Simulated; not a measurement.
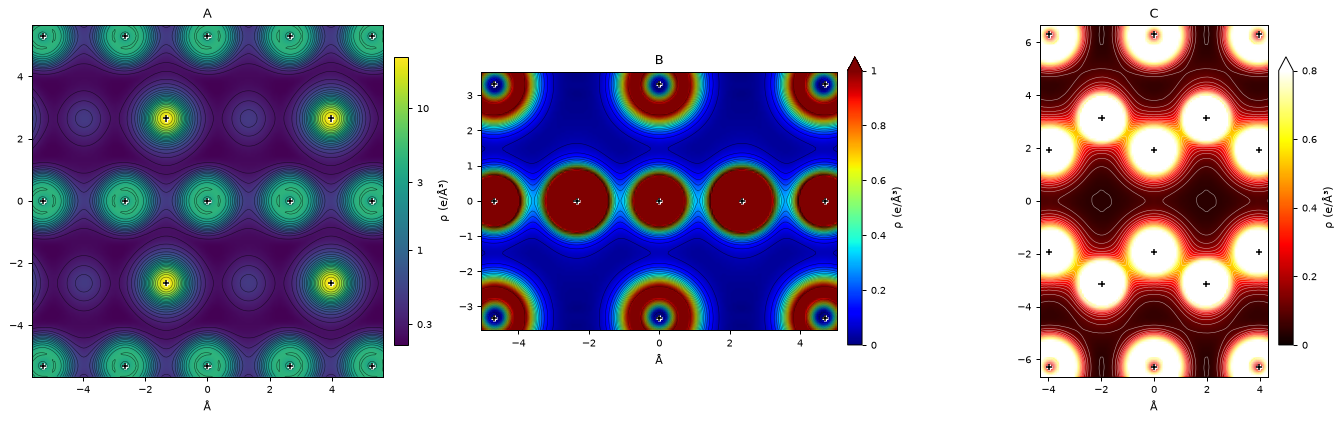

The valence electron density of 3 systems, each on a plane through atoms (crosses mark nuclei in the plane).

Computed with an electronic-structure code, DFT PBE, scalar-relativistic, plane waves, PAW.

System 1: CsCdF₃, the (101̄) plane of the conventional cell. Space group Pm-3m; a structure from a database of computed crystals, not necessarily the ambient phase; changed on purpose from its base cell (volume × 1.10); computed pressure about −4 GPa in this cell.

System 2: BaCo₂As₂, the (010) plane of the conventional cell. Space group I4/mmm; a cell that goes back to a database of computed crystals (as listed there, or changed since), not necessarily the ambient phase; spin-polarised.

System 3: Ta₃Sb, the (100) plane of the conventional cell. Space group Pm-3n.

```
Ta Sb
1.0
     5.29767    0.00000    0.00000
     0.00000    5.29767    0.00000
     0.00000    0.00000    5.29767
Ta Sb
6 2
Direct
  0.25000 0.00000 0.50000
  0.50000 0.75000 0.00000
  0.75000 0.00000 0.50000
  0.50000 0.25000 0.00000
  0.00000 0.50000 0.75000
  0.00000 0.50000 0.25000
  0.00000 0.00000 0.00000
  0.50000 0.50000 0.50000
```

Q: Which map belongs to which system?

A: Panel A is system 3, Ta₃Sb: the plane holds Ta and Sb. Ta–Ta (2.65 Å): ρ at the midpoint is about 0.48 e/Å³. Panel B is system 1, CsCdF₃: the plane holds Cs, Cd and F. Cd–F (2.35 Å): ρ at the midpoint is about 0.31 e/Å³. Panel C is system 2, BaCo₂As₂: the plane holds Ba, Co and As. Co–As (2.33 Å): ρ is about 0.53 e/Å³ halfway.

Cost: 3 timed runs behind this (inputs of 5 to 8 atoms) took 4.1 s to 1.9 min of wall time each, on 2 to 4 threads of various Arm Neoverse and Intel Xeon processors. Of these: PBE single point (5 atoms), 4.1 s on 2 threads; PBE cell relaxation (8 atoms), 29 s on 4 threads. The times give a sense of scale, and aren't a controlled comparison. The hosts were shared, and the program was a development build.
